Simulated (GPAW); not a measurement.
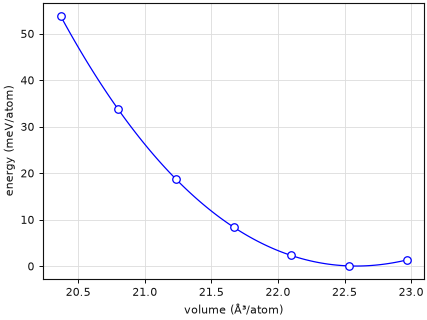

The picture above shows the energy against volume for TmP, space group Fm-3m (No. 225).

Cell as given: a = 3.943 Å, b = 3.943 Å, c = 3.943 Å, α = 60.00°, β = 60.00°, γ = 60.00°; 2 atoms.

Calculation (GPAW 26.7.0): PAW DFT in plane waves, on a grid or in atomic orbitals, collinear spins; energies at scaled volumes of the given cell, shape and fractions fixed, counted from the fit's minimum, third-order Birch-Murnaghan fit. Level: PBE, collinear spin.

- k mesh: 8×8×8
- occupations: Fermi–Dirac
- smearing width: 0.05 eV
- potentials: GPAW PAW data sets (gpaw data 1.2.1)
- wave cutoff: 800 eV
- program settings: basis pw

This calculation gives: equilibrium volume 22.59 Å³/atom and bulk modulus 66.9 GPa.

Now Tm is replaced by Sm on all its sites, which gives SmP in the same structure. The second calculation uses k mesh 6×6×6. How do these quantities change?

The equilibrium volume rises from 22.59 to 25.23 Å³/atom (+12 %) and the bulk modulus falls from 66.9 to 61.4 GPa (−8.2 %).

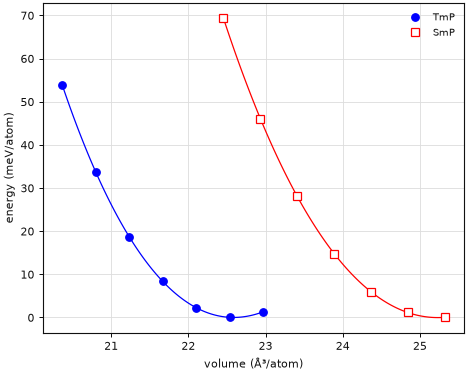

The two results together.

For TmP, limits of the calculation: compensation charges of f shells cut short; may lie on a higher state.

For SmP, limits of the calculation: compensation charges of f shells cut short; the fit and the printed pressures don't fully agree, or the minimum lies near the end of the range; may lie on a higher state.

V0 and the bulk modulus come from third-order Birch–Murnaghan fits.

Of two timed runs behind this (PBE equation of state; inputs of 2 atoms), the shorter took 6.8 min of wall time and the longer 17 min, on one thread of Arm Neoverse V1 or Intel Xeon Platinum 8375C (Ice Lake). The hosts were shared, so the times are rough.
